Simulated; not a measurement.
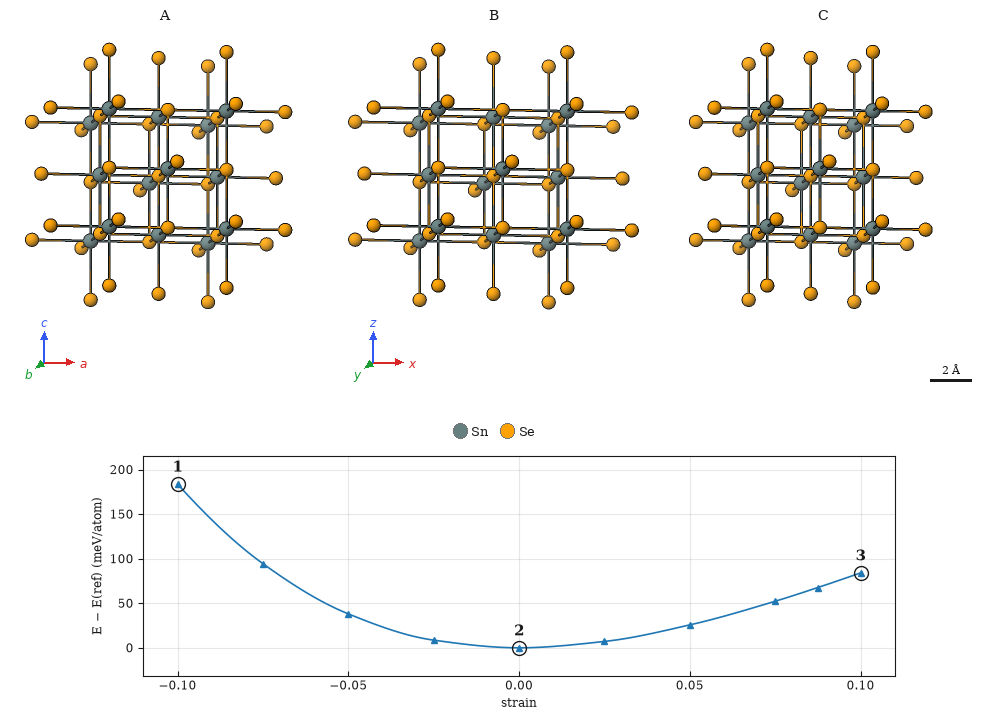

Crystalline SnSe (Fm-3m): the cell is strained along x alone, with the atoms kept at their fractional coordinates. x, y and z are the Cartesian axes of the input. The frames are shuffled; the numbered points of the plot belong to them. Style: ball-and-stick. Shown: the conventional cell (4 times the calculation's cell), along the b axis, with a slight tilt. Lengths and directions refer to the drawn axes.

Level of theory: DFT LDA, scalar-relativistic, plane waves, PAW. Set-up: plane-wave cutoff 420 eV; k-point mesh 8 × 8 × 8; occupations gaussian; smearing width 0.05 eV; no spin polarisation. Energies (free energies at the smearing named) are counted from the relaxed crystal.

Q: Match the frames to the points.

A: Point 1 is frame C (the strain −0.10, 183.7 meV/atom); 2 is frame A (the strain 0.00, 0.0 meV/atom); 3 is frame B (the strain 0.10, 84.1 meV/atom). Of the computed points the lowest is at the strain 0.00, 0.0 meV/atom. At the ends of the scan the energy is 183.7 meV/atom (−0.10) and 84.1 meV/atom (0.10). The distortion takes the space group from Fm-3m to I4/mmm. At the strain −0.10 the cell of the drawing goes a 5.893 → 5.304 Å.

Cost: 10 of the runs behind this (LDA single point; inputs of 2 atoms) took 4.4 to 9.4 s of wall time each (median 7.9 s), on one thread of Intel Xeon at 2.5 GHz (Skylake/Cascade Lake). Launch command: `dft run input.yaml --threads 1 --pin off --max-ram 2560MiB --backend cpu --events-out ev --progress --plain --runs-dir out`. The hosts were shared with other jobs. The program was a development build.
